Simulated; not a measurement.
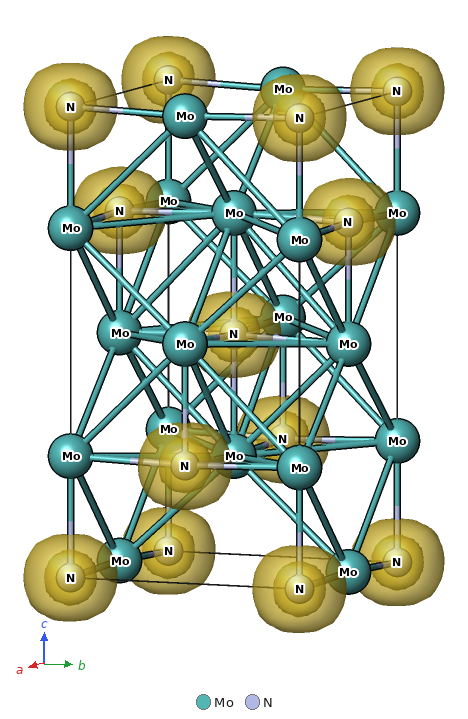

Figure. Mo$_{2}$N. Isosurface of the electron localisation function at 0.7 (yellow), seen slightly off an axis. Core shells are left out. Sticks mark near contacts.

Space group I4₁/amd; not relaxed (largest force 0.5 eV/Å); computed pressure about 16 GPa in this cell; computed without spin polarisation.

All numbers below come from DFT, PAW plane waves, PBE.

```xyz
12
Lattice="4.1794 0.0000 0.0000 0.0000 4.1794 0.0000 0.0000 0.0000 7.9608" Properties=species:S:1:pos:R:3 pbc="T T T"
Mo    0.0000    0.0000    2.0539
Mo    2.0897    2.0897    6.0343
Mo    2.0897    0.0000    0.0637
Mo    0.0000    2.0897    4.0441
Mo    2.0897    0.0000    3.9167
Mo    0.0000    2.0897    7.8972
Mo    0.0000    0.0000    5.9069
Mo    2.0897    2.0897    1.9265
N     0.0000    0.0000    0.0000
N     2.0897    2.0897    3.9804
N     0.0000    2.0897    1.9902
N     2.0897    0.0000    5.9706
```

Q: Identify the bonds, lone pairs and shells in this picture.

A: The surface consists of four regions wrapped around N (the valence shell of each), counted in one cell of 12 atoms. Any copies at cell faces, edges or corners count once. Profiles from the grid: Mo–N (2.05 Å): the ELF peaks at about 0.80 in the valence shell of N, 0.6 Å from its nucleus, and drops to about 0.20 between the two atoms. Mo–Mo (2.80 Å): the ELF is about 0.35 at the midpoint.

The run behind this (6 atoms in its input) took 80 s on one thread (processor not recorded). The program was a development build.
